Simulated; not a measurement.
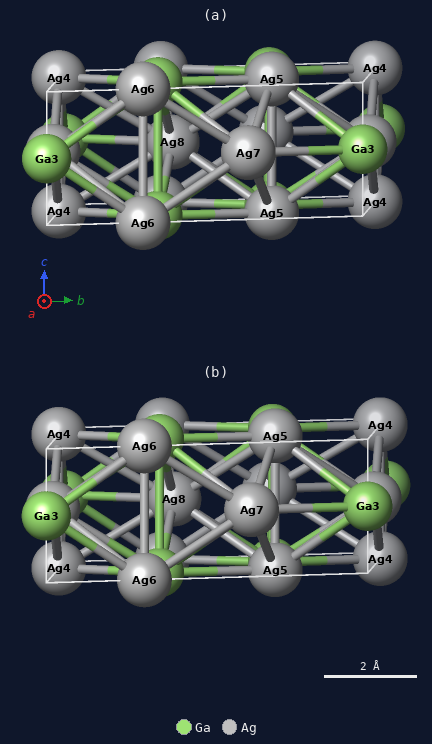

The structure of a crystal of GaAg₂ (built on the database_189 type) before (top) and after (bottom) a relaxation, at one scale.

The picture is a ball-and-stick view of the cell of the calculation, seen from a free direction.

Case: structure listed in a database for this formula (P-62m, No. 189).

Method: DFT PBE, scalar-relativistic, plane waves, PAW.

Input
```yaml
crystal:
  lattice:
    - [7.733150018, 0.0, 0.0]
    - [-3.866575009, 6.6971043669, 0.0]
    - [0.0, 0.0, 2.9120979]
  atoms:
    - { symbol: Ga, position: [0.66666667, 0.33333333, 0.0] }
    - { symbol: Ga, position: [0.33333333, 0.66666667, 0.0] }
    - { symbol: Ga, position: [0.0, 0.0, 0.5] }
    - { symbol: Ag, position: [0.30496361, 0.0, 0.0] }
    - { symbol: Ag, position: [0.69503639, 0.69503639, 0.0] }
    - { symbol: Ag, position: [0.0, 0.30496361, 0.0] }
    - { symbol: Ag, position: [0.0, 0.63812103, 0.5] }
    - { symbol: Ag, position: [0.36187897, 0.36187897, 0.5] }
    - { symbol: Ag, position: [0.63812103, 0.0, 0.5] }
basis:
  ecutwfc: 420
kpoints:
  mp_grid: { grid: [6, 6, 12] }
hamiltonian:
  xc: pbe
scf:
  occupations: { method: gaussian, width: 0.1 }
output:
  forces: true
  stress: true
  eigenvalues: true
relax:
  adjacent_minimum: "off"
  f_tol: 0.01
  max_steps: 80
  cell: { stress_tol: 0.05 }
```

Launched with:
```bash
dft run input.yaml --threads 1 --pin off --max-ram 2560MiB --backend cpu --events-out ev --progress --plain --runs-dir out
```

Describe what moved and what it gained.

No atom moves by more than 0.005 Å relative to the cell. Cell: a = b 7.733 → 7.863 Å (+1.7 %), c 2.912 → 2.919 Å (+0.2 %). Volume +3.6 %. Some distances before and after: Ga1–Ag4 2.694 → 2.739 Å, Ga3–Ag7 2.798 → 2.842 Å, Ag4–Ag9 2.959 → 3.000 Å, Ga1–Ag7 2.871 → 2.910 Å. The space group stays P-62m (No. 189). Over 5 accepted moves (6 points after the start) the energy falls by 6.2 meV per atom. Largest force component: 0.025 eV/Å at the start, 0.00056 eV/Å at the end. Pressure: 3.28 GPa at the start and −0.01 GPa at the end. The SCF was repeated once at an unchanged geometry on a basis and grid sized afresh for the cell, which shifted the energy by 0.2 meV per atom at most.

Timing: the PBE cell relaxation behind this (9 atoms in its input) took 10 min of wall time on one thread of Arm Neoverse V2, with a peak memory of 0.77 GiB. The host was shared, and the program was a development build.
